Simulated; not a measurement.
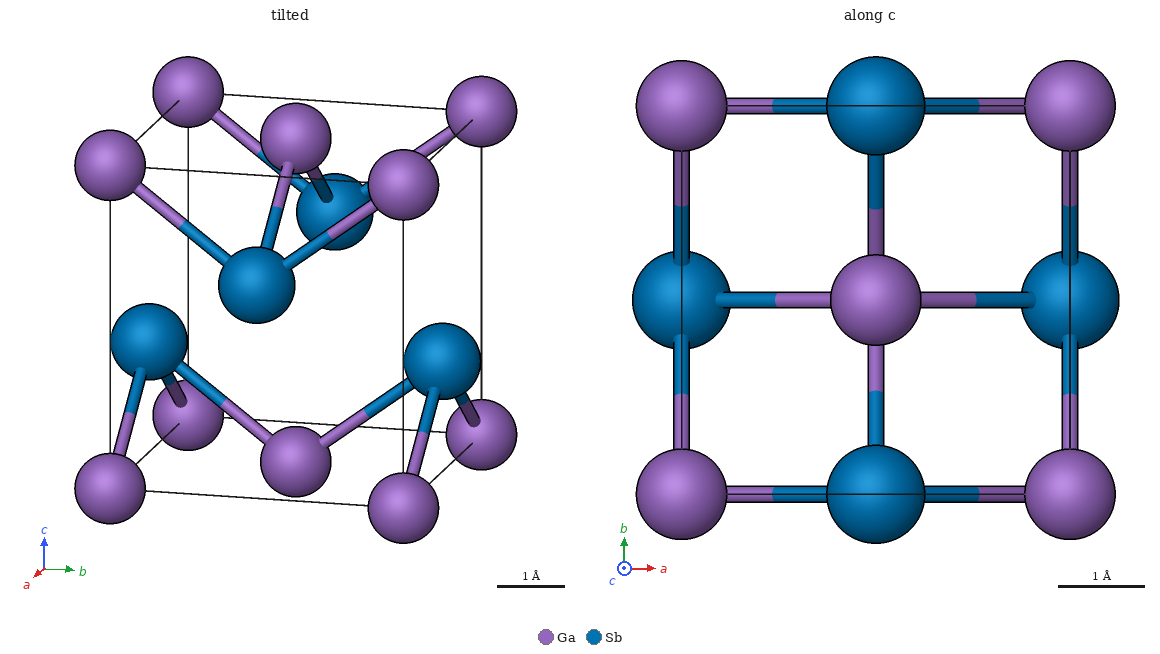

Drawn in the ball-and-stick manner and seen slightly off an axis and along the c axis. The frame is the conventional unit cell; atoms at its boundary are shown with their periodic copies. Cell: a = 4.543 Å, b = 4.543 Å, c = 4.997 Å, α = 90.00°, β = 90.00°, γ = 90.00°.

Chemical formula GaSb. Space group: P4/nmm (No. 129). Lattice: primitive tetragonal. Content of the cell: 2 Ga, 2 Sb (Z = 2). Around each Ga lie four Sb in a tetrahedral arrangement at about 2.8 Å. Sb is linked to four Ga at about 2.8 Å. The contacts within bonding distance build GaSb layers parallel to (001).

The cell started as a structure listed in the Materials Project, with elements exchanged, so it need not be a known form of the compound. A relaxation with the program, DFT PBE, scalar-relativistic, plane waves, PAW gave the geometry drawn.

The PBE cell relaxation behind this (4 atoms in its input) took 3.6 min on one thread of Intel Xeon Platinum 8259CL (Skylake/Cascade Lake), with a peak memory of 0.67 GiB. The host was shared with other jobs. The program was a development build.
